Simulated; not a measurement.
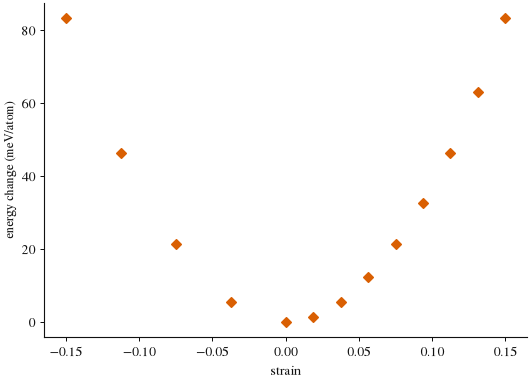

The picture above shows the energy change against strain.

Method: homogeneous strain of a crystal along one Voigt pattern with engineering shear, fractional coordinates fixed, by plane-wave density functional theory with PAW datasets, free energies less that of the undisturbed cell, pressure positive in compression; scalar-relativistic. Level: PBEsol, no spin polarisation.

Question: For which of these solids was it computed?
A. Cu, Fm-3m (No. 225), 11.8 Å³/atom, strain pattern [1, -1, 0, 0, 0, 0]
B. GaSb, F-43m (No. 216), 28.5 Å³/atom, strain pattern [0, 1, 0, 0, 0, 0]
C. Ag, Fm-3m (No. 225), 17.1 Å³/atom, strain pattern [1, 1, 0, 0, 0, 0]

Answer: A, Cu: energy change from 0.00 meV/atom to 83.35 meV/atom. The others give: GaSb, energy change from 0 meV/atom to 178 meV/atom; Ag, energy change from 0 meV/atom to 927 meV/atom.

For Ag, limits of the calculation: reference crystal is not relaxed.

For Cu, limits of the calculation: reference crystal is not relaxed.

Run times: 27 of the runs behind this (PBEsol single point) took 2.1 to 55 s of wall time each (median 12 s), on 1 to 2 threads of various AMD EPYC, Arm Neoverse and Intel Xeon processors. The hosts were shared, so the times are rough. The program was a development build.
